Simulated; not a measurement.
Al18As17 (cell charge +1, with a compensating background) (cell with a defect)

The calculation's input:

```
crystal:
  lattice:
    - [0.0, -7.0003498244, 6.6411715278]
    - [6.0624807833, 3.5001749122, 6.6411715278]
    - [-6.0624807833, 3.5001749122, 6.6411715278]
  atoms:
    - { symbol: Al, position: [0.4596048324, 0.1310946853, 0.4604067875] }
    - { symbol: Al, position: [0.1087080716, 0.1112584474, 0.7770670535] }
    - { symbol: Al, position: [0.4442913579, 0.443958033, 0.1088218871] }
    - { symbol: Al, position: [0.7766475229, 0.1115225485, 0.1089565349] }
    - { symbol: Al, position: [0.1094996461, 0.4443614336, 0.4436695128] }
    - { symbol: Al, position: [0.4440172608, 0.7757506784, 0.7771156476] }
    - { symbol: Al, position: [0.7773442916, 0.4446096248, 0.7772035157] }
    - { symbol: Al, position: [0.1104785732, 0.7777015786, 0.1101400374] }
    - { symbol: Al, position: [0.7770517635, 0.7766945986, 0.4437141867] }
    - { symbol: Al, position: [0.7108526667, 0.3774792112, 0.3950944393] }
    - { symbol: Al, position: [0.3996349317, 0.3744029651, 0.7065989409] }
    - { symbol: Al, position: [0.7228316736, 0.7224754955, 0.0545659367] }
    - { symbol: Al, position: [0.0553489839, 0.3899299781, 0.0544817458] }
    - { symbol: Al, position: [0.3896194613, 0.7269151687, 0.3892996875] }
    - { symbol: Al, position: [0.70623212, 0.0669005772, 0.7089565731] }
    - { symbol: Al, position: [0.0550608171, 0.7221155211, 0.7223476894] }
    - { symbol: Al, position: [0.3896669475, 0.0569507959, 0.0597944394] }
    - { symbol: Al, position: [0.0596241363, 0.0569897596, 0.389303749] }
    - { symbol: As, position: [0.2383078114, 0.2344999983, 0.9008269621] }
    - { symbol: As, position: [0.5674623367, 0.5687615315, 0.2375133011] }
    - { symbol: As, position: [0.9014350226, 0.2347611172, 0.2375552066] }
    - { symbol: As, position: [0.2383384515, 0.5683671972, 0.5671214127] }
    - { symbol: As, position: [0.5671996766, 0.9052676043, 0.9010825701] }
    - { symbol: As, position: [0.9019103129, 0.5690632439, 0.901567111] }
    - { symbol: As, position: [0.2356512686, 0.9029711492, 0.2355242297] }
    - { symbol: As, position: [0.9012491521, 0.9054425711, 0.5671166073] }
    - { symbol: As, position: [0.8429268667, 0.5101625633, 0.5125848736] }
    - { symbol: As, position: [0.5126820425, 0.5089311584, 0.8419210559] }
    - { symbol: As, position: [0.8465542073, 0.8471728682, 0.1794262845] }
    - { symbol: As, position: [0.179946869, 0.5137637389, 0.179363391] }
    - { symbol: As, position: [0.5148677384, 0.8563649234, 0.5150246723] }
    - { symbol: As, position: [0.841889653, 0.1798940765, 0.8421060593] }
    - { symbol: As, position: [0.1796717692, 0.8468894902, 0.846237784] }
    - { symbol: As, position: [0.5147144213, 0.1820347547, 0.1903699167] }
    - { symbol: As, position: [0.1890725282, 0.1821567711, 0.5149522468] }
  host:
    lattice:
      - [4.0416538556, 0.0, 0.0]
      - [-2.0208269278, 3.5001749122, 0.0]
      - [0.0, 0.0, 6.6411715278]
    atoms:
      - { symbol: Al, position: [0.3333333333, 0.6666666667, 0.0006951207] }
      - { symbol: Al, position: [0.6666666667, 0.3333333333, 0.5006951207] }
      - { symbol: As, position: [0.3333333333, 0.6666666667, 0.3753048793] }
      - { symbol: As, position: [0.6666666667, 0.3333333333, 0.8753048793] }
total_charge: 1
basis:
  ecutwfc: 420
  xc_grid: 2
kpoints:
  mp_grid: { grid: [2, 2, 2], shift: [0.5, 0.5, 0.5] }
hamiltonian:
  xc: pbe
scf:
  occupations: { method: gaussian, width: 0.01 }
output:
  forces: true
  stress: false
  eigenvalues: true
  charged_corrections:
    defect_position: [0.56954607, 0.23621274, 0.56954607]
    epsilon: [[11.2462, 0.0, 0.0], [0.0, 11.2462, 0.0], [0.0, 0.0, 12.0316]]
  write_density: true
  write_potential: true
  elf: true
  volumetric_format: npy
relax:
  adjacent_minimum: "off"
  f_tol: 0.025
  max_steps: 45
```

Launched as:

```sh
dft run input.yaml --threads 4 --pin off --max-ram 10240MiB --backend cpu --events-out ev --progress --plain --runs-dir out
```

The fields are those of the run's last geometry, not of the input's.

Theory: DFT PBE, scalar-relativistic, plane waves, PAW.

**What will maps of the valence pseudo-density and electron localisation function show?**

Al–As (2.47 Å): ρ is about 0.47 e/Å³ halfway; the ELF peaks at about 0.90 between the atoms, as expected for a covalent bond.
Al–As (2.50 Å): the density is about 0.45 e/Å³ at the midpoint; the ELF peaks at about 0.90 between the atoms, as expected for a shared electron pair.

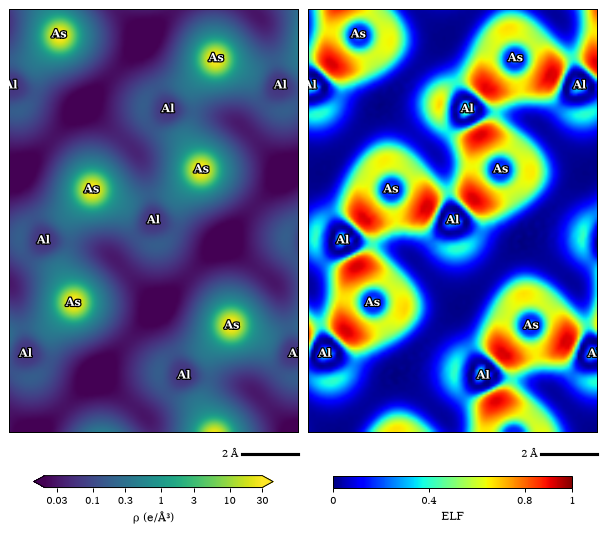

Computed valence pseudo-density and electron localisation function on the (11̄0) plane of the calculation cell, in this order. 

In a PAW calculation such maps are meaningful between the atoms, not at the nuclei.

Run time: the PBE relaxation behind this (35 atoms in its input) took 4.9 min on 4 threads of Arm Neoverse V2, with a peak memory of 3 GiB. The machine was shared, so the time is rough. The program was a development build.
